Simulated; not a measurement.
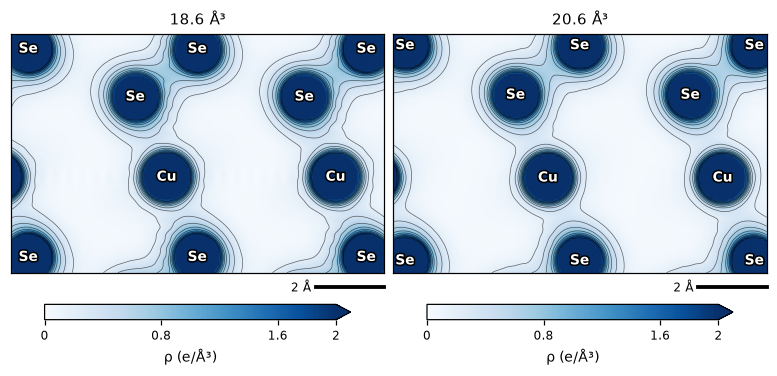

CuSe₂. The valence pseudo-density of cells scaled evenly to different volumes (given per atom above each panel), on the (001) plane of each (indices in the axes of the cell below), at one length scale and on one colour scale.

Method: Kohn-Sham DFT of a periodic cell, PBE, built-in PAW.

The largest cell:

```
CELL_PARAMETERS angstrom
5.12376 0.00000 0.00000
0.00000 6.31558 0.00000
0.00000 0.00000 3.81814
ATOMIC_POSITIONS crystal
Se 0.68350 0.11510 0.50000
Se 0.31650 0.88490 0.50000
Se 0.18350 0.38490 0.00000
Se 0.81650 0.61510 0.00000
Cu 0.50000 0.50000 0.50000
Cu 0.00000 0.00000 0.00000
```

| volume (Å³/atom) | Se–Se contact in the plane (Å) | ρ at its midpoint (e/Å³) | pressure (GPa) | 
| --- | --- | --- | --- |
| 18.65 | 2.300 | 0.717 | 6.3 | 
| 20.20 | 2.362 | ? | ? | 
| 20.59 | 2.377 | 0.640 | −1.9 | 

Q: Estimate the missing row, and compare with the calculation.

A: Over the known rows ln ρ falls by 1.48 per Å of Se–Se distance (the line through the two), which gives 0.654 e/Å³ at 2.362 Å; the calculation gives 0.657 e/Å³. For the pressure, a straight line in volume between the neighbouring rows gives −0.3 GPa; the calculation gives −0.6, lower because pressure rises ever faster on compression.

Time and hardware: 3 timed runs behind this (PBE single point; inputs of 6 atoms) needed 15 to 16 s of wall time each, on 2 threads of Arm Neoverse V1. Launch command: `dft run input.yaml --threads 2 --pin off --max-ram 5120MiB --backend cpu --events-out ev --progress --plain --runs-dir out`. The hosts were shared, and the program was a development build.
